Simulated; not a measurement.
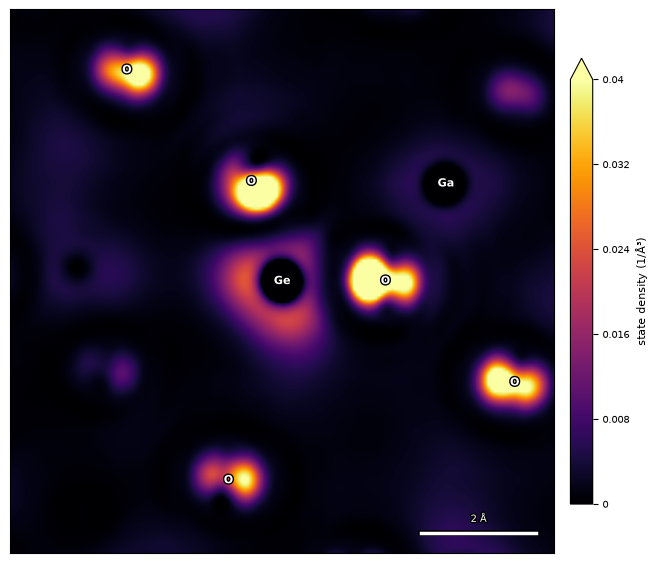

Figure 1: Ge on a gallium site in Ga2O3 (40-site supercell, relaxed). Density of the Kohn–Sham states between −0.25 and +0.25 eV from the Fermi level, scaled to one electron: a map on a plane through the defect site (centre) and two of its neighbours; periodic copies of the defect may show near the edges.

Host space group C2/m; k mesh 2×2×1, Gaussian smearing of 0.05 eV; spin-polarised. Periodic copies of the defect are only 6.1 Å apart, so its states may overlap. The defect started at one place with small seeded moments; other sites and spin states weren't tried.

Computed with DFT PBE, scalar-relativistic, plane waves, PAW.

Core electrons are frozen (PAW), so the fields are smoothed inside the atomic spheres.

Question: Is this a localised defect state, and where does it sit?

Answer: The state is spread over much of the cell: about 25 % lies on the five atoms within 1.9 Å of the site, out of 40.
Shares are sums over atomic cells sized by the Bader volumes.
Projected on a minimal set of atomic orbitals, a measure other than the cells, its character is Ga 4s (30 %), O 2p (25 %) and O 2s (25 %).
The window holds 1.0 one-electron states a cell.
The perfect supercell's gap on this k mesh is 2.4 eV (semilocal functionals narrow gaps, and a coarse mesh can miss the band edges).
The defect cell has no gap at its Fermi level, and these states belong to a host band.

Cost: 4 timed runs behind this (inputs of 40 atoms) took 4.7 s to 1.7 min of wall time each, on 4 threads of Intel Xeon 6975P-C (Granite Rapids). Launch command: `dft run input.yaml --threads 4 --pin off --max-ram 10240MiB --backend cpu --events-out ev --progress --plain --runs-dir out`. The machines were shared, so the times are rough. The program was a development build.
